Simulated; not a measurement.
BaSn$_{2}$

Input file:

```
crystal:
  lattice:
    - [4.7582224861, 0.0, 0.0]
    - [-2.3791112431, 4.1207415498, 0.0]
    - [0.0, 0.0, 5.5712198983]
  atoms:
    - { symbol: Ba, position: [0.0, 0.0, 0.5] }
    - { symbol: Sn, position: [0.6666666667, 0.3333333333, 0.8959392322] }
    - { symbol: Sn, position: [0.3333333333, 0.6666666667, 0.1040607678] }
basis:
  ecutwfc: 420
  ecutrho_ratio: 4
kpoints:
  mp_grid: { grid: [8, 8, 6] }
  band_path:
    path:
      - [[0.0, 0.0, 0.0], [0.5, 0.0, 0.0], [0.33333333, 0.33333333, 0.0], [0.0, 0.0, 0.0], [0.0, 0.0, 0.5], [0.5, 0.0, 0.5], [0.33333333, 0.33333333, 0.5], [0.0, 0.0, 0.5]]
      - [[0.5, 0.0, 0.5], [0.5, 0.0, 0.0]]
      - [[0.33333333, 0.33333333, 0.5], [0.33333333, 0.33333333, 0.0]]
    npoints: 14
hamiltonian:
  xc: pbe
scf:
  occupations: { method: gaussian, width: 0.05 }
  n_extra_bands: 16
output:
  forces: true
  stress: true
  eigenvalues: true
  populations: true
  dos: { projected: true, de: 0.02, nscf_kmesh: { grid: [12, 12, 9] } }
  bader: true
  write_density: true
  write_potential: true
  elf: true
  volumetric_format: npy
```

Run with:

```sh
dft run input.yaml --threads 2 --pin off --max-ram 2662MiB --backend cpu --events-out ev --progress --plain --runs-dir out
```

Below, planes, directions and counts refer to the conventional cell (a = 4.76 Å, b = 4.76 Å, c = 5.57 Å, α = 90.00°, β = 90.00°, γ = 120.00°).

Space group P-3m1; started from the BaSn2 prototype.

Computed with an electronic-structure code, DFT PBE, scalar-relativistic, plane waves, PAW.

The density is the valence pseudo-density of a PAW calculation; it isn't the true density close to the nuclei.

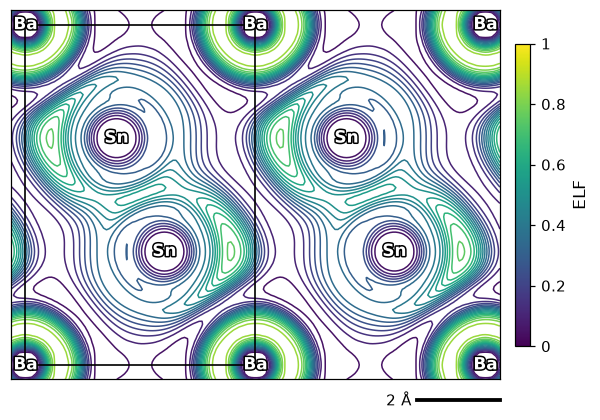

Figure 1. ELF on the (110) plane of the conventional cell.

**Interpret the plot.**

- The section cuts through Ba and Sn sites.
- Sn–Sn (2.98 Å): the ELF reaches about 0.60 near the midpoint.
- Ba–Sn (3.52 Å): the ELF peaks at about 0.50 in the valence shell of Sn, 1.4 Å from its nucleus, and drops to about 0.15 between the two atoms: no shared electron pair shows on this line.
- The features right at Ba lie inside the PAW spheres, where the map follows smoothed inner orbitals and isn't to be read closely.

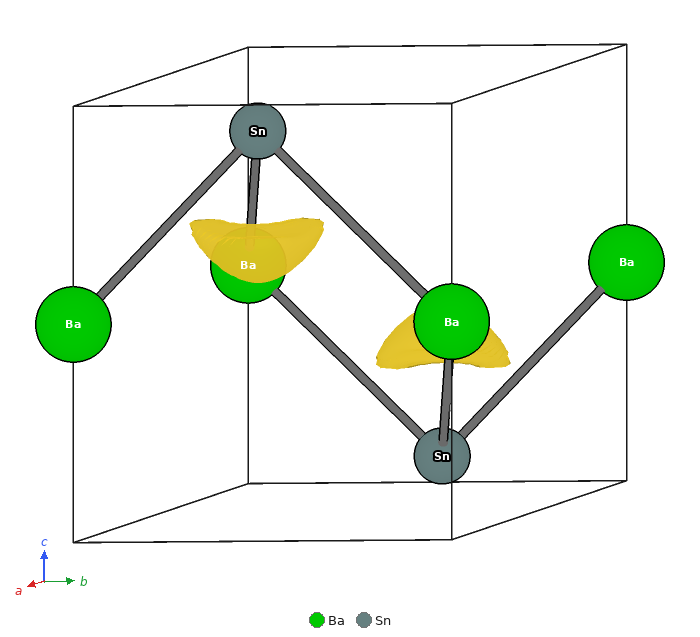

Figure 2. Isosurface of the electron localisation function at 0.65 (yellow), seen slightly off an axis. Core shells and regions of very low density are left out. Sticks mark near contacts.

**Where are the electrons localised?**

The surface consists of two lobes on Sn, pointing away from the bonds (lone pairs), counted in one cell of 3 atoms. Regions shared between cells count once.

**Metal or insulator at this level of theory?**

It has no gap at the Fermi level in this calculation.

**What Bader charges does the calculation give?**

Electrons move from Ba towards Sn. Bader charges: Ba +1.16 and Sn −0.58 e.

Cost: the PBE single point behind this (3 atoms in its input) took 28 s of wall time on 2 threads of Arm Neoverse V2, with a peak memory of 0.57 GiB. The host was shared with other jobs. The program was a development build.
